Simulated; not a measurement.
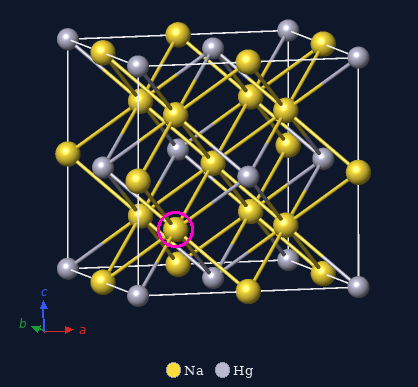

The crystal in a ball-and-stick representation, seen slightly off an axis. The lines enclose the drawn cell (a repeat of the simulation cell); boundary atoms appear with their images.

The composition is Na3Hg.

What is the topology of the bonding, in broad terms?

The bonds build a three-dimensional framework.

Name the atom inside the ring and give its neighbours.

It is a sodium atom, bonded to four Na and four Hg in a cubic arrangement.

It goes back to a structure listed in the Materials Project. Atoms and cell were optimised with DFT PBE, scalar-relativistic, plane waves, PAW.

The PBE cell relaxation behind this (4 atoms in its input) needed 2.3 min on one thread of Arm Neoverse V1, with a peak memory of 0.7 GiB. The host was shared, so the time is rough. The program was a development build.
